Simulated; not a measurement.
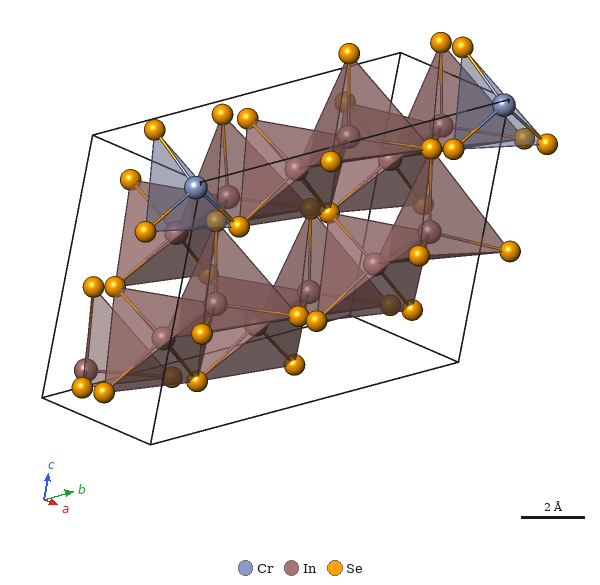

*The structure (polyhedral view of the cell of the calculation, seen slightly off an axis; polyhedra are completed across the faces of the cell). An atom can appear more than once, as a periodic image.*

**Run report: CrIn13Se14, single-point calculation (part 1 of 2)**

CrIn13Se14 (defect cell, 28 atoms in the cell), computed with DFT, PBE, dispersion d3bj, plane waves, PAW, spin-polarised (unnamed code).

The structure derives from an entry of the Crystallography Open Database.

### Input file
```yaml
crystal:
  lattice:
    - [-6.0545916786, 1.1652067118, 8.3033250753]
    - [2.0181972262, -5.8260335591, 8.3033250753]
    - [4.0363944524, 4.6608268473, 8.3033250753]
  atoms:
    - { symbol: Cr, position: [-0.0250440714, -0.0040171903, -0.0241621997], spin: 1.0 }
    - { symbol: In, position: [0.2859748514, 0.5689385402, 0.1509873377] }
    - { symbol: In, position: [0.575946683, 0.1450393132, 0.2838242801] }
    - { symbol: In, position: [0.861212693, 0.7052927753, 0.4405590361] }
    - { symbol: In, position: [0.15633253, 0.2880436363, 0.5650707761] }
    - { symbol: In, position: [0.4273860991, 0.8620106687, 0.7143958644] }
    - { symbol: In, position: [0.7125751595, 0.4340555799, 0.8615793037] }
    - { symbol: In, position: [0.0926142451, 0.0951765306, 0.0913291764] }
    - { symbol: In, position: [0.399079668, 0.6843014635, 0.2593459935] }
    - { symbol: In, position: [0.6856329969, 0.2568821154, 0.3991544792] }
    - { symbol: In, position: [0.9711886782, 0.8269183426, 0.5450680406] }
    - { symbol: In, position: [0.2602221593, 0.4000738392, 0.6853229718] }
    - { symbol: In, position: [0.5417848778, 0.970655697, 0.8278473303] }
    - { symbol: In, position: [0.829282523, 0.5439250973, 0.9714594756] }
    - { symbol: Se, position: [0.611330355, 0.61536643, 0.6198514996] }
    - { symbol: Se, position: [0.9087889004, 0.1965278993, 0.7519315623] }
    - { symbol: Se, position: [0.1788725784, 0.7706413326, 0.9148757205] }
    - { symbol: Se, position: [0.4730582654, 0.3299694945, 0.0433291178] }
    - { symbol: Se, position: [0.7756303311, 0.8971005337, 0.1909067345] }
    - { symbol: Se, position: [0.0441049848, 0.4695016944, 0.3310095091] }
    - { symbol: Se, position: [0.3338262893, 0.0427958291, 0.4684570085] }
    - { symbol: Se, position: [0.8310089799, 0.8343964495, 0.8337566643] }
    - { symbol: Se, position: [0.114927763, 0.3849167125, 0.978105773] }
    - { symbol: Se, position: [0.3821667043, 0.9778261208, 0.1133965492] }
    - { symbol: Se, position: [0.6890509146, 0.5474272557, 0.2614618062] }
    - { symbol: Se, position: [0.9790077406, 0.1118195661, 0.3827597495] }
    - { symbol: Se, position: [0.2610207609, 0.6899404958, 0.5493964154] }
    - { symbol: Se, position: [0.5501833727, 0.2590664796, 0.6889291891] }
  host:
    lattice:
      - [2.0181972262, 1.1652067118, 8.3033250753]
      - [-2.0181972262, 1.1652067118, 8.3033250753]
      - [0.0, -2.3304134236, 8.3033250753]
    atoms:
      - { symbol: In, position: [4.75049e-05, 4.75049e-05, 4.75049e-05] }
      - { symbol: In, position: [0.112176689, 0.112176689, 0.112176689] }
      - { symbol: Se, position: [0.6151385375, 0.6151385375, 0.6151385375] }
      - { symbol: Se, position: [0.8303372686, 0.8303372686, 0.8303372686] }
  symmetry: { detect: false }
basis:
  ecutwfc: 420
  xc_grid: 2
kpoints:
  mp_grid: { grid: [2, 2, 2], shift: [0.5, 0.5, 0.5] }
hamiltonian:
  xc: pbe
  dispersion: d3bj
  pseudopotentials: { kind: paw, source: jth }
scf:
  occupations: { method: gaussian, width: 0.02 }
  convergence: { dr2_threshold: 1.0e-05 }
output:
  forces: true
  eigenvalues: true
magnetization:
  spin_polarized: true
```

Run as:
```bash
dft run input.yaml --threads 4 --pin off --max-ram 10240MiB --backend cpu --events-out ev --progress --plain --runs-dir out
```

### What the program printed
```
Warning: basis.ecutwfc = 420 eV is below the records' recommended 9000 eV, and the density's cutoff is lower with it unless basis.ecutrho_ratio is high enough to keep the records' density cutoff: compare with a run at a higher cutoff
Warning: [file] the checks of this Cr dataset prove no rule for summing its radial tables, as where they were carried onto another mesh than they were made on, and Gregory's rule is taken, under which a leading mesh point left out moves its sums only by what lay on the interval it spanned. That does not make them correct, and they differ from Quantum ESPRESSO's on this file; a re-export a fraction of a mesh step off can move them. hamiltonian.pseudopotentials.radial_quadrature: simpson_from_first_knot sums it by `pw.x`'s rule; on a PAW file no value gives `pw.x`'s numbers. What more to know: hamiltonian.pseudopotentials.radial_quadrature, in the input reference
Warning: [file] the checks of this In dataset prove no rule for summing its radial tables, as where they were carried onto another mesh than they were made on, and Gregory's rule is taken, under which a leading mesh point left out moves its sums only by what lay on the interval it spanned. That does not make them correct, and they differ from Quantum ESPRESSO's on this file; a re-export a fraction of a mesh step off can move them. hamiltonian.pseudopotentials.radial_quadrature: simpson_from_first_knot sums it by `pw.x`'s rule; on a PAW file no value gives `pw.x`'s numbers. What more to know: hamiltonian.pseudopotentials.radial_quadrature, in the input reference
Warning: [file] the checks of this Se dataset prove no rule for summing its radial tables, as where they were carried onto another mesh than they were made on, and Gregory's rule is taken, under which a leading mesh point left out moves its sums only by what lay on the interval it spanned. That does not make them correct, and they differ from Quantum ESPRESSO's on this file; a re-export a fraction of a mesh step off can move them. hamiltonian.pseudopotentials.radial_quadrature: simpson_from_first_knot sums it by `pw.x`'s rule; on a PAW file no value gives `pw.x`'s numbers. What more to know: hamiltonian.pseudopotentials.radial_quadrature, in the input reference
Warning: scf.convergence.dr2_threshold = 1e-5 eV is looser than this run's default, which is 1e-7 eV or tighter. The error in the forces grows as the threshold's square root, so leave the key out unless less accurate forces are enough
Engine: dft, x86_64-unknown-linux-gnu
Pseudopotentials: kind: paw
Pseudopotential: Cr, paw, valence charge 14, recommended cutoff 1230 eV (normal), Cr.paw
Pseudopotential: In, paw, valence charge 13, recommended cutoff 9000 eV (normal), In.paw
Pseudopotential: Se, paw, valence charge 6, recommended cutoff 270 eV (normal), Se.paw
Functional definition: PBE
  parameter kappa = 0.804
  parameter beta = 0.06672455060314922
  exchange = pbe_x(kappa = kappa, mu = beta*pi^2/3)
  correlation = pbe_c(beta = beta)
Crystal: 28 atoms, lattice volume = 820.102 Å³
Basis set: ecut = 420 eV, 16041 PW (Γ), exchange–correlation on 180×180×180 points (8 copies of the dense FFT grid, shifted against one another)
Bands: 162, of which v1, the nominal top of the filled ones, is band 134 counted from 1 (133 counted from 0)
Symmetry: 1 space group operations
k-points: 4 of 8 (time reversal used)
Non-local potential: Cr, projectors of the file, l = 0: 2, l = 1: 2, l = 2: 2
Non-local potential: In, projectors of the file, l = 0: 2, l = 1: 2, l = 2: 2
Non-local potential: Se, projectors of the file, l = 0: 2, l = 1: 2
PAW form: soft (Blöchl's): semilocal exchange-correlation on the pseudo side does not see the compensation charge
PAW one-centre angular grid: Cr, 590 points (default); XC on 64 Gauss nodes
PAW one-centre angular grid: In, 590 points (default); XC on 96 Gauss nodes
PAW one-centre angular grid: Se, 110 points (default); XC on 96 Gauss nodes
Initial density: superposition of atomic densities (chi_scale 0.1, normalization cell, long waves kept (reshape's long-wave potential 0.45 eV rms))
Starting moments: Σ|m| = 1 μB on 1 of 28 sites
Initial wavefunctions: pseudopotential atomic-orbital guess
Functional: x = pbe(κ = 0.804, μ = 0.2195149727645171), c = pbe(β = 0.06672455060314922)
SCF iter   1: F=—  HF=-112115.652609 eV  |F-HF|=—  |Δ(HF+E_count)|=         —  Δρ=2.39e-2 (↑2.39e-2 ↓2.25e-2)  dr2=2.93e1  dr2_m=2.34e0  M=3.000 μB ∫|m|=3.353 μB  β_m=0.30  ethr=3.10e-3  ⟨swp⟩=6.1  Hψ=6205  notcnv=0  defer=52
Mixer restart at iter 1: flushing history
preconditioner: auto → Resta (q_TF=auto, 2.263 Å⁻¹)  ε∞=3.7  [insulator: Δε(μ)=0.032 eV  Ē_g=12.790 eV  σ=0.020 eV  W_gap=0.75  n_scr=166 (ndim 8)  ℏωp=20.9 eV  f_vac=0.005  D(μ)=7.30/eV (n_scr^D=26)  ε∞_Penn≈3.7]
spin=Collinear: Resta preconditioning applied to the charge; magnetization (m = ρ↑ − ρ↓) channel mixes plain (no charge-response kernel on spin).
SCF iter   2: F=—  HF=-112111.550060 eV  |F-HF|=—  |Δ(HF+E_count)|=    4.10e0  Δρ=1.67e-2 (↑1.66e-2 ↓1.67e-2)  dr2=7.65e0  dr2_m=1.40e0  M=3.000 μB ∫|m|=3.519 μB  β_m=0.52  ethr=3.10e-3  ⟨swp⟩=2.5  Hψ=1697  notcnv=0  defer=172
SCF iter   3: F=—  HF=-112110.297814 eV  |F-HF|=—  |Δ(HF+E_count)|=    1.25e0  Δρ=8.03e-3 (↑8.03e-3 ↓5.06e-3)  dr2=3.98e-1  dr2_m=2.54e-1  M=3.000 μB ∫|m|=3.861 μB  β_m=0.66  ethr=2.87e-3  ⟨swp⟩=2.6  Hψ=2422  notcnv=0  defer=172
SCF iter   4: F=—  HF=-112110.236898 eV  |F-HF|=—  |Δ(HF+E_count)|=   6.09e-2  Δρ=4.72e-3 (↑4.72e-3 ↓2.07e-3)  dr2=5.17e-1  dr2_m=1.85e-2  M=3.000 μB ∫|m|=3.855 μB  β_m=0.53  ethr=1.49e-4  ⟨swp⟩=4.1  Hψ=2749  notcnv=0  defer=163
SCF iter   5: F=—  HF=-112110.253285 eV  |F-HF|=—  |Δ(HF+E_count)|=   1.64e-2  Δρ=8.06e-4 (↑8.06e-4 ↓6.27e-4)  dr2=1.29e-2  dr2_m=1.20e-3  M=3.000 μB ∫|m|=3.941 μB  β_m=0.63  ethr=1.49e-4  ⟨swp⟩=4.1  Hψ=2529  notcnv=0  defer=163
SCF iter   6: F=—  HF=-112110.260684 eV  |F-HF|=—  |Δ(HF+E_count)|=   7.40e-3  Δρ=2.23e-4 (↑2.23e-4 ↓2.17e-4)  dr2=2.03e-3  dr2_m=5.16e-5  M=3.000 μB ∫|m|=3.957 μB  β_m=0.81  ethr=4.85e-6  ⟨swp⟩=2.0  Hψ=2525  notcnv=0  defer=163
SCF iter   7: F=—  HF=-112110.263768 eV  |F-HF|=—  |Δ(HF+E_count)|=   3.08e-3  Δρ=6.25e-5 (↑6.25e-5 ↓5.65e-5)  dr2=2.49e-4  dr2_m=1.70e-6  M=3.000 μB ∫|m|=3.967 μB  β_m=0.86  ethr=7.62e-7  ⟨swp⟩=2.0  Hψ=2096  notcnv=0  defer=163
SCF iter   8: F=—  HF=-112110.264051 eV  |F-HF|=—  |Δ(HF+E_count)|=   2.83e-4  Δρ=2.19e-5 (↑2.19e-5 ↓2.01e-5)  dr2=2.66e-5  dr2_m=1.27e-7  M=3.000 μB ∫|m|=3.969 μB  β_m=0.88  ethr=9.34e-8  ⟨swp⟩=2.0  Hψ=1812  notcnv=0  defer=163
SCF iter   9: F=—  HF=-112110.264070 eV  |F-HF|=—  |Δ(HF+E_count)|=   1.95e-5  Δρ=2.10e-5 (↑2.10e-5 ↓1.16e-5)  dr2=1.43e-5  dr2_m=2.57e-7  M=3.000 μB ∫|m|=3.969 μB  β_m=0.94  ethr=9.98e-9  ⟨swp⟩=2.0  Hψ=1812  notcnv=0  defer=163
SCF iter  10: F=-112110.264071 eV  HF=-112110.264073 eV  |F-HF|=1.52e-6  |Δ(HF+E_count)|=   2.88e-6  Δρ=8.16e-6 (↑8.16e-6 ↓3.22e-6)  dr2=1.88e-6  dr2_m=5.93e-8  M=3.000 μB ∫|m|=3.969 μB  ethr=3.75e-9  ⟨swp⟩=12.9  Hψ=6415  notcnv=0
SCF 1 converged in 10 iterations: F = -112110.264071 eV  dr2 = 1.88e-6
  greatest PAW one-centre occupation: 0.998 electrons in one spin orbital (limit 2), on the Cr atom at site 0 (counted from 0), in its partial waves of l = 0
```

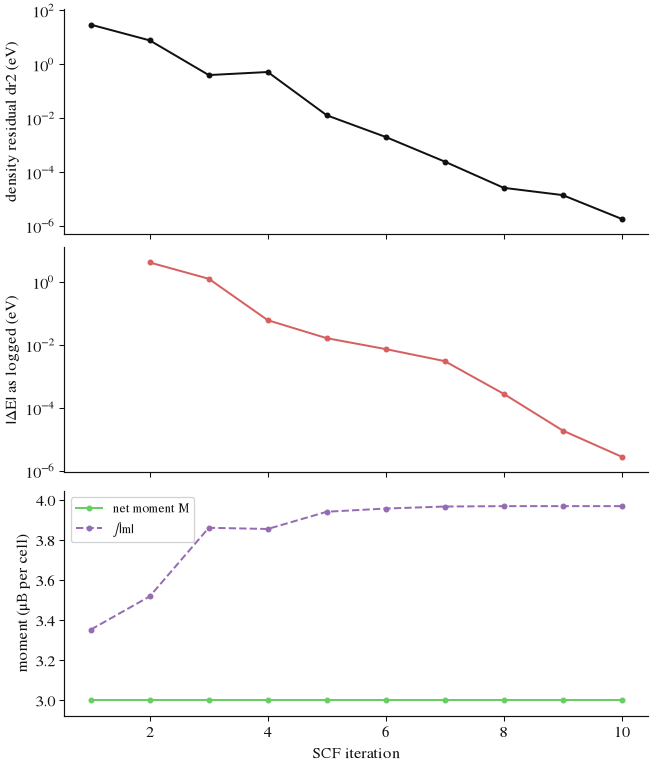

*Convergence of the self-consistent field: density residual dr2, size of the energy change and magnetic moment against the SCF iteration.*

The residual falls almost steadily, with no more than small rises. The net moment stays at 3.0 μB per cell.

```
SCF converged after 10 iterations
Magnetization: 3.0000 μB (135.0000 up, 132.0000 down)
Absolute magnetization: 3.9643 μB (∫|ρ↑−ρ↓|, with the PAW one-centre terms)
Spin contamination: 0.2587 ħ² per cell (⟨S²⟩ above its minimum at these occupations)
Per-site moments (μB) at R_I (Å): [(2.7629179330579126, 0.9936147237744125), (0.009909143233422556, 1.0950149042559585), (0.0057381473445184475, 1.0995851332066275), (0.009358008412483323, 1.0975875787617915), (0.0041818454180601325, 1.0973286526776533), (0.0073301607328783505, 1.0968097655864326), (0.0033278338232252823, 1.0976676001500885), (-0.05392164181319422, 1.1280660324691794), (0.0015050596618310045, 1.0911011870436724), (0.0015445652091923008, 1.0907689585964027), (0.0014431688823959795, 1.0900895960700452), (0.000569529072979727, 1.0897769211480888), (0.001847633061764942, 1.0905992709568488), (0.0012849848050219038, 1.0901351702987838), (0.0031312126778138515, 1.0988469976630002), (-0.03057025616726766, 0.9936147237744125), (-0.05777350601457977, 0.994940057083456), (0.002748843796934357, 1.0976676001500885), (-0.045832087986833366, 0.9939394560428418), (0.004720732520308294, 1.0950149042559585), (-0.005478362678849526, 1.0968097655864326), (0.003035140770269024, 1.0979545306307437), (-0.027059768559881615, 1.0897769211480888), (-0.024180765182196497, 1.0905992709568488), (0.00022903383761984438, 1.0965325499033294), (-0.026388923065282295, 1.0900895960700452), (0.0006495729902192565, 1.0945322172177219), (0.0006414996066114729, 1.095879125364764)]
Free energy (F): -112110.264071 eV
Harris-Foulkes:  -112110.264073 eV  (|F-HF|=1.52e-6)
Internal energy: -112110.264071 eV  (E = F + TS)
E sigma→0 (E₀):  -112110.264071 eV
Fermi energy:    5.973168 eV
--- Per-component energies (eV) ---
  E_band       = -1341.790717
  E_kinetic    = 6653.323733
  E_local      = -26763.741622  (includes V_loc(G=0)·N_el)
  E_nonlocal   = 7079.403841
  E_hartree    = 10519.656264
  E_xc         = -5204.365296
  E_vxc        = -3195.538844  (∫ρ·V_xc dr)
  E_paw        = -87532.102880  (= ΣΔE_a)
  E_vpaw       = -6154.610725  (= ΣTr[D̂ρ^β])
  E_aug_tail   = -0.023728  (compensation charges beyond the density's cutoff)
  E_ewald      = -16853.996711
  E_disp       = -8.417673  (pairwise vdW)
  E_smearing   = -0.000000  (= −TS)
  E_closure    = 0.000000  (closes the sum)
  Σ components = -112110.264071   (vs F -112110.264071, Δ=0.00e0)
```

Run time: the unnamed-code run behind this (28 atoms in its input) took 45 s of wall time on 4 threads of AMD EPYC 7B13 (Zen 3), with a peak memory of 3.7 GiB. The machine was shared, so the time is rough. The unnamed code was a development build.
